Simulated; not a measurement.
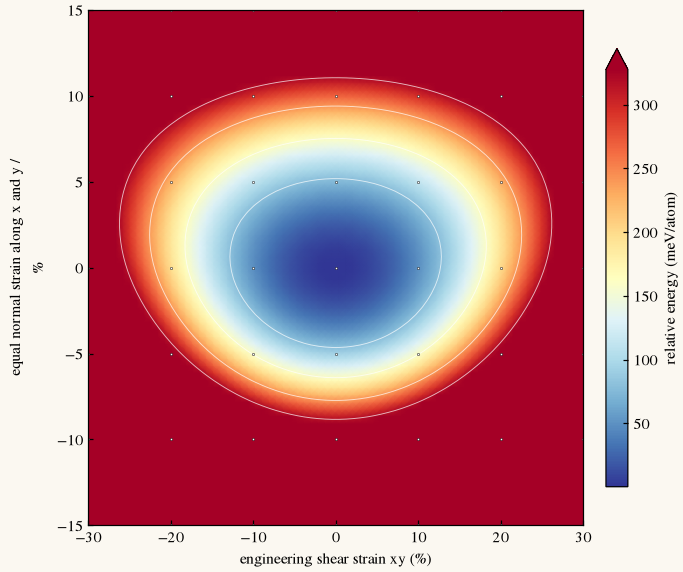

SiO2 (P3_221, No. 154; 9 atoms in the cell). The energy is mapped over two homogeneous strains (x along [1 0 0], y along [1 2 0], z along [0 0 1] of the conventional cell). Coordinates scanned: (1) engineering shear strain xy; (2) equal normal strain along x and y. Nothing is relaxed (fractional coordinates fixed). Grid: 7 × 7 points; 28 points were computed and 21 follow by symmetry. Points are written as (first, second). Energies are in meV/atom, from the lowest grid point. All numbers below come from DFT PBE+D3(BJ), scalar-relativistic, plane waves, PAW. Settings: cutoff 520 eV, k-mesh 6×6×4 in the order of the run's cell vectors, gaussian smearing 0.05 eV, no spin polarisation.

The picture shows a smooth colour map with a few white contour lines, dots at the grid points, one colour for all values above the top of the scale. Between grid points the surface is interpolated.

**Where is the minimum, and how stiff is the crystal against these two strains (in GPa)?**

The interpolated minimum is at 0.0 % and 0.0 %. Divided by the cell volume of 113.6 Å³, the second derivatives of the energy there are about 124 GPa along the first strain and 850 GPa along the second, with a cross term of about 0 GPa (clamped ions). Round the minimum the two coordinates are nearly uncoupled.

PAW datasets: the set soft_1.

Timing: the run behind this (9 atoms in its input) took 16 min (wall time) on 2 threads of Arm Neoverse N1. Command: `dft run input.yaml --threads 2 --pin off --max-ram 4096MiB --backend cpu --events-out ev --progress --plain --runs-dir out`. The host was shared, and the program was a development build.
